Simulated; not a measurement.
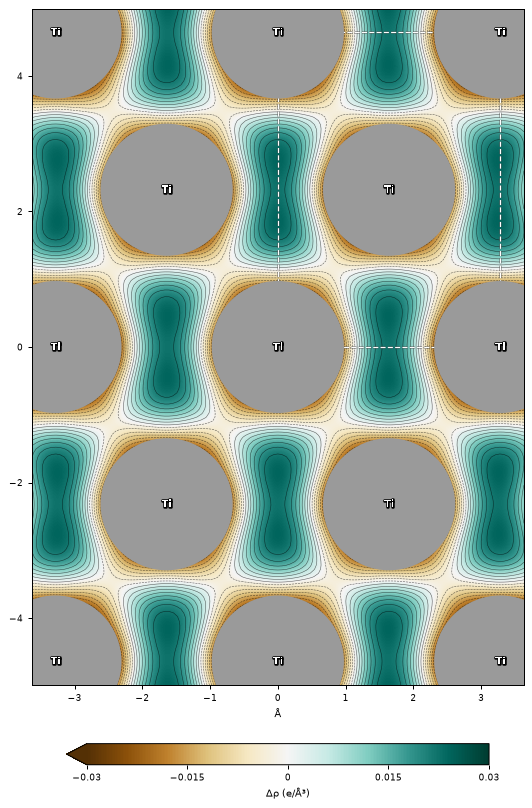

Figure 1: Ti. Density of the crystal less the sum of free-atom densities: a map on the (011) plane of the conventional cell, with grey discs over the atomic cores. Cores are masked to 1.0 Å (Ti).

Space group Im-3m; the calculation finds a residual pressure of about −2 GPa at this fixed cell. This isn't the usual form at ambient conditions.

Method: DFT PBE, scalar-relativistic, plane waves, PAW.

The plotted fields are those of the smooth pseudo-waves, so they aren't physical inside the PAW spheres.

Input

```
crystal:
  lattice:
    - [-1.641, 1.641, 1.641]
    - [1.641, -1.641, 1.641]
    - [1.641, 1.641, -1.641]
  atoms:
    - { symbol: Ti, position: [0.0, 0.0, 0.0] }
basis:
  ecutwfc: 500
  fft_grid_basis: typed
kpoints:
  mp_grid: { grid: [14, 14, 14] }
hamiltonian:
  xc: pbe
  pseudopotentials: { kind: paw }
scf:
  occupations: { method: gaussian, width: 0.05 }
output:
  forces: true
  stress: true
  eigenvalues: true
  bader: true
  write_density: true
  volumetric_format: npy
  elf: true
```

Launched as:

```sh
dft run input.yaml --threads 2 --pin off --max-ram 4096MiB --backend cpu --events-out ev --progress --plain --runs-dir out
```

The picture shows the conventional cell (a = 3.28 Å, b = 3.28 Å, c = 3.28 Å, α = 90.00°, β = 90.00°, γ = 90.00°).

Describe the bonding charge.

Answer. Ti–Ti (2.84 Å): Δρ is about zero at the midpoint.
Over the whole cell, outside the masked cores, the largest gain, 0.03 e/Å³, lies 1.8 Å from a titanium nucleus, and the largest loss lies at the edge of the masked core of Ti.
In all about 0.15 e an atom is rearranged against the free atoms.

Does the calculation give a gap?

Answer. It is a metal at this level of theory.

The run behind this needed 3.1 s (wall time) on 2 threads of Arm Neoverse V2, with a peak memory of 0.29 GiB. The host was shared with other jobs. The program was a development build.
